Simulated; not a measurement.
# Ni: a failed or faulty run and its cure

System: Ni (1 atom in the cell).
Method of run 1: DFT, r2SCAN, PAW, plane waves, scalar-relativistic, no spin polarisation.

The structure derives from an entry of the Crystallography Open Database. The run did not end well. Text and figures count atoms from 1; the logs count them from 0 in places.

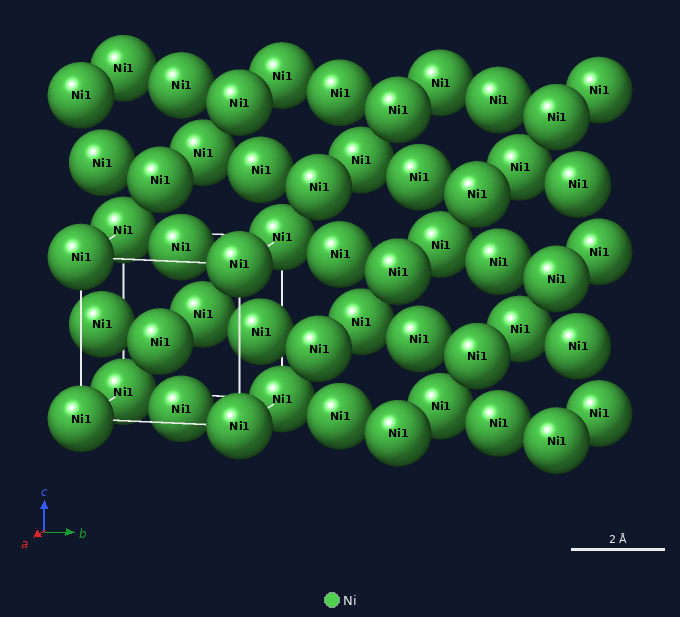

Fig. 1: The structure (spheres-only view of the cell 4 times as large as that of the calculation, set on its symmetry axes, repeated 1 × 3 × 2, seen slightly off an axis; atoms are numbered from 1 in the order of the input).

**The input, run 1**
```yaml
crystal:
  lattice:
    - [0.0, 1.77565, 1.77565]
    - [1.77565, 0.0, 1.77565]
    - [1.77565, 1.77565, 0.0]
  atoms:
    - { symbol: Ni, position: [0.0, 0.0, 0.0] }
hamiltonian:
  xc: r2scan
  pseudopotentials: { kind: paw }
basis:
  ecutwfc: 500
kpoints:
  mp_grid: { grid: [13, 13, 13] }
scf:
  occupations: { method: fermi_dirac, width: 0.1 }
  lower_state_search: "off"
  algorithm: density_mixing
  max_iter: 70
  mixing: { algorithm: anderson, ndim: 1, beta: 1.0, preconditioner: kerker }
output:
  forces: true
  stress: true
```

Launched with:
```bash
dft run input.yaml --threads 2 --pin off --max-ram 5120MiB --backend cpu --events-out ev --progress --plain --runs-dir out
```

Hardware: 2 threads of Arm Neoverse V1, 24 GiB of memory available, shared host.

**Output, shortened to warnings, some set-up lines, iterations and results (run 1)**
```
Error: did not converge after 70 iterations: dr2 = 4.72e2 (threshold 1.00e-7), under the density mixer `anderson`; raise `scf.max_iter`, which need not help a stalled SCF, or adjust the mixing (`scf.mixing`) or, under a smearing, its width (`scf.occupations.width`, in either direction: another width is another result); this SCF holds its density and magnetisation to the symmetry operations that …
Basis set: ecut = 500 eV, 283 PW (Γ), exchange–correlation on 80×80×80 points (64 copies of the dense FFT grid, shifted against one another)
Symmetry: 48 space group operations
k-points: 84 of 2197
Initial density: superposition of atomic densities (neutral atoms: chi_scale 0, normalization atom), corrected by the library's trained network
[...]
SCF iter   1: F=-5845.164962 eV  HF=-5845.127266 eV  |F-HF|=3.77e-2  |Δ(HF+E_count)|=         —  Δρ=2.00e-2  dr2=2.53e-2  dr2_τ=2.79e-2  ethr=1.77e-3  ⟨swp⟩=5.4  Hψ=6045  …
SCF iter   2: F=-5845.161486 eV  HF=-5845.178176 eV  |F-HF|=1.67e-2  |Δ(HF+E_count)|=   5.09e-2  Δρ=1.55e-2  dr2=1.05e-2  dr2_τ=4.66e-4  ethr=1.40e-4  ⟨swp⟩=2.7  Hψ=3273  …
SCF iter   3: F=-5845.098496 eV  HF=-5845.196034 eV  |F-HF|=9.75e-2  |Δ(HF+E_count)|=   1.79e-2  Δρ=3.75e-2  dr2=8.01e-2  dr2_τ=5.69e-4  ethr=5.84e-5  ⟨swp⟩=2.9  Hψ=2793  …
SCF iter   4: F=-5844.796926 eV  HF=-5845.277798 eV  |F-HF|=4.81e-1  |Δ(HF+E_count)|=   8.18e-2  Δρ=8.64e-2  dr2=4.17e-1  dr2_τ=3.02e-3  ethr=5.84e-5  ⟨swp⟩=3.3  Hψ=3610  …
SCF iter   5: F=-5843.290863 eV  HF=-5845.680199 eV  |F-HF|=2.39e0  |Δ(HF+E_count)|=   4.02e-1  Δρ=1.91e-1  dr2=2.03e0  dr2_τ=1.48e-2  ethr=5.84e-5  ⟨swp⟩=4.1  Hψ=4534  …
[... 60 lines ...]
SCF iter  66: F=-5409.644926 eV  HF=-6164.289539 eV  |F-HF|=7.55e2  |Δ(HF+E_count)|=    3.87e1  Δρ=3.13e0  dr2=4.72e2  dr2_τ=9.03e0  ethr=5.84e-5  ⟨swp⟩=9.3  Hψ=10510  …
SCF iter  67: F=-5425.404430 eV  HF=-6202.991102 eV  |F-HF|=7.78e2  |Δ(HF+E_count)|=    3.87e1  Δρ=3.13e0  dr2=4.72e2  dr2_τ=1.11e1  ethr=5.84e-5  ⟨swp⟩=7.9  Hψ=7638  notcnv=0
SCF iter  68: F=-5409.653576 eV  HF=-6164.290180 eV  |F-HF|=7.55e2  |Δ(HF+E_count)|=    3.87e1  Δρ=3.13e0  dr2=4.72e2  dr2_τ=9.03e0  ethr=5.84e-5  ⟨swp⟩=3.0  Hψ=12220  …
SCF iter  69: F=-5425.406232 eV  HF=-6202.987514 eV  |F-HF|=7.78e2  |Δ(HF+E_count)|=    3.87e1  Δρ=3.13e0  dr2=4.72e2  dr2_τ=1.11e1  ethr=5.84e-5  ⟨swp⟩=1.6  Hψ=8831  notcnv=0
SCF iter  70: F=-5409.649764 eV  HF=-6164.291052 eV  |F-HF|=7.55e2  |Δ(HF+E_count)|=    3.87e1  Δρ=3.13e0  dr2=4.72e2  dr2_τ=9.03e0  ethr=5.84e-5  ⟨swp⟩=3.0  Hψ=12339  …
Error: did not converge after 70 iterations: dr2 = 4.72e2 (threshold 1.00e-7), under the density mixer `anderson`; raise `scf.max_iter`, which need not help a stalled SCF, or adjust the mixing (`scf.mixing`) or, under a smearing, its width (`scf.occupations.width`, in either direction: another …
```

Diagnose this run and give a change of the input that cures it.

The run did not converge: “did not converge after 70 iterations: dr2 = 4.72e2 (threshold 1.00e-7), under the density mixer `anderson`; raise `scf.max_iter`, which need not help a stalled SCF, or adjust the mixing (`scf.mixing`) or, under a smearing, its width (`scf.occupations.width`, in either direction: another width is another result) …” Its last values aren't those of a finished run.

A run of the same system that converges differs from this input as follows (lines with − go, lines with + come):
```diff
+  convergence: { dm_fallback: { after: 20 } }
```

**Output, shortened to warnings, some set-up lines, iterations and results (run 2)**
```
WARN: density mixing stalled (dr2 = 4.72e2 eV after 20 iterations); switching to direct minimisation
Basis set: ecut = 500 eV, 283 PW (Γ), exchange–correlation on 80×80×80 points (64 copies of the dense FFT grid, shifted against one another)
Symmetry: 48 space group operations
k-points: 84 of 2197
Initial density: superposition of atomic densities (neutral atoms: chi_scale 0, normalization atom), corrected by the library's trained network
[...]
SCF iter   1: F=-5845.164962 eV  HF=-5845.127266 eV  |F-HF|=3.77e-2  |Δ(HF+E_count)|=         —  Δρ=2.00e-2  dr2=2.53e-2  dr2_τ=2.79e-2  ethr=1.77e-3  ⟨swp⟩=5.4  Hψ=6045  …
SCF iter   2: F=-5845.161486 eV  HF=-5845.178176 eV  |F-HF|=1.67e-2  |Δ(HF+E_count)|=   5.09e-2  Δρ=1.55e-2  dr2=1.05e-2  dr2_τ=4.66e-4  ethr=1.40e-4  ⟨swp⟩=2.7  Hψ=3273  …
SCF iter   3: F=-5845.098496 eV  HF=-5845.196034 eV  |F-HF|=9.75e-2  |Δ(HF+E_count)|=   1.79e-2  Δρ=3.75e-2  dr2=8.01e-2  dr2_τ=5.69e-4  ethr=5.84e-5  ⟨swp⟩=2.9  Hψ=2793  …
SCF iter   4: F=-5844.796926 eV  HF=-5845.277798 eV  |F-HF|=4.81e-1  |Δ(HF+E_count)|=   8.18e-2  Δρ=8.64e-2  dr2=4.17e-1  dr2_τ=3.02e-3  ethr=5.84e-5  ⟨swp⟩=3.3  Hψ=3610  …
SCF iter   5: F=-5843.290863 eV  HF=-5845.680199 eV  |F-HF|=2.39e0  |Δ(HF+E_count)|=   4.02e-1  Δρ=1.91e-1  dr2=2.03e0  dr2_τ=1.48e-2  ethr=5.84e-5  ⟨swp⟩=4.1  Hψ=4534  …
[... 18 lines ...]
SCF iter  24: F=-5845.174031 eV  HF=-5845.174670 eV  |F-HF|=6.39e-4  |Δ(HF+E_count)|=   6.41e-2  Δρ=4.25e-3  dr2=7.28e-4  dr2_τ=1.40e-5  ethr=5.56e-6  ⟨swp⟩=4.1  Hψ=8493  …
SCF iter  25: F=-5845.174673 eV  HF=-5845.174704 eV  |F-HF|=3.14e-5  |Δ(HF+E_count)|=   3.42e-5  Δρ=5.57e-4  dr2=1.41e-5  dr2_τ=6.96e-7  ethr=4.05e-6  ⟨swp⟩=3.7  Hψ=7104  …
SCF iter  26: F=-5845.174697 eV  HF=-5845.174697 eV  |F-HF|=9.57e-8  |Δ(HF+E_count)|=   7.25e-6  Δρ=4.31e-5  dr2=7.09e-8  dr2_τ=4.78e-9  ethr=5.56e-10  ⟨swp⟩=5.9  Hψ=6454  …
SCF iter  27: F=-5845.174697 eV  HF=-5845.174697 eV  |F-HF|=7.28e-11  |Δ(HF+E_count)|=   3.42e-9  Δρ=5.72e-7  dr2=9.64e-12  dr2_τ=8.25e-12  ethr=3.94e-10  ⟨swp⟩=3.3  Hψ=4134  …
SCF 1 converged in 27 iterations: F = -5845.174697 eV  dr2 = 9.64e-12
SCF converged after 27 iterations
Stability not checked: this state was not tested for a lower state beside it, because a direct minimisation reached the state, and no test of it is asked (direct_minimisation; see scf.lower_state_search)
Free energy (F): -5845.174697 eV
Harris-Foulkes:  -5845.174697 eV  (|F-HF|=7.28e-11)
Internal energy: -5845.086193 eV  (E = F + TS)
E sigma→0 (E₀):  -5845.130445 eV
Entropy (-TS):   -0.088504 eV (-88.504 meV/atom)
Fermi energy:    17.120743 eV
--- Per-component energies (eV) ---
  E_band       = -319.301251
  E_kinetic    = 281.613957
  E_local      = -3493.349472  (includes V_loc(G=0)·N_el)
  E_nonlocal   = 641.545882
  E_hartree    = 1460.480406
  E_xc         = -78.213775
  E_vxc        = -116.046467  (∫ρ·V_xc dr)
  E_paw        = -1645.204812  (= ΣΔE_a)
  E_vpaw       = -562.600889  (= ΣTr[D̂ρ^β])
  E_aug_tail   = 0.000216  (compensation charges beyond the density's cutoff)
  E_vtau       = 8.574789  (kinetic-family band-sum trace: ∫τ·v_τ [+ j·A + Jᵃ·Aᵃ] dr)
  E_ewald      = -3011.658527
  E_core_change = -0.300069  (= ΣΔE_core)
  E_smearing   = -0.088504  (= −TS)
  E_closure    = 0.000000  (closes the sum)
  Σ components = -5845.174697   (vs F -5845.174697, Δ=0.00e0)
--- Forces (eV/Å), atoms counted from 1 ---
  atom   1  Ni     0.00000000    -0.00000000    -0.00000000
  max |Σ_I F_I| component: 2.01e-31 eV/Å
--- Stress (GPa, compression-positive) ---
      -13.815353       0.000000      -0.000000
        0.000000     -13.815353       0.000000
        0.000000      -0.000000     -13.815353
  P = ⅓ Tr σ = -13.8154 GPa (-138.154 kbar)
```

**The two runs side by side**

```tsv
quantity	run 1	run 2
outcome	not converged	converged
free energy per atom (eV)	–	−5845.1747
pressure (GPa)	–	−13.82
volume per atom (Å³)	–	11.20
largest force (eV/Å)	–	0.000
irreducible k-points	–	84
plane waves at Γ	–	283
wall time (shared host)	16 s	10 s
```

Notes on run 2: Warnings of the run: the run fell back on direct minimisation. The run has no spin polarisation, so a magnetic state may lie lower. The cell is under a tension of 13.8 GPa at this level, so it is not at its volume of zero pressure.
